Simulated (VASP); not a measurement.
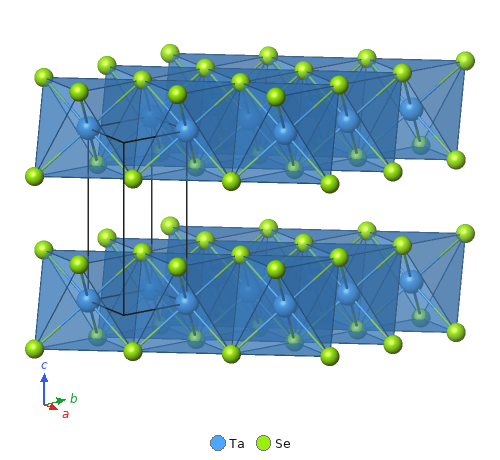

Polyhedra are drawn about Ta (bonds: Se–Ta below 3 Å); other atoms are plain spheres.

TaSe2 (space group P-3m1, No. 164). Coordinates: the geometry relaxed with VASP 6.6.1, VASP Kohn-Sham DFT of a periodic cell, BLYP with D3, VASP PAW PBE potentials, recommended.

Sharing among the drawn polyhedra:

```json
{"site": "Ta", "polyhedron": "TaSe6 octahedron", "corner-sharing neighbours": "0", "edge-sharing": "6", "face-sharing": "0", "bond (Å)": "2.64"}
```

They form layers of edge-sharing octahedra parallel to (001).

The BLYP+D3 cell relaxation behind this (3 atoms in its input) took 5.2 min on one MPI rank of Intel Xeon 6975P-C (Granite Rapids). The command was `mpirun -np 1 vasp_std > vasp.out`. The host was shared, so the time is rough.
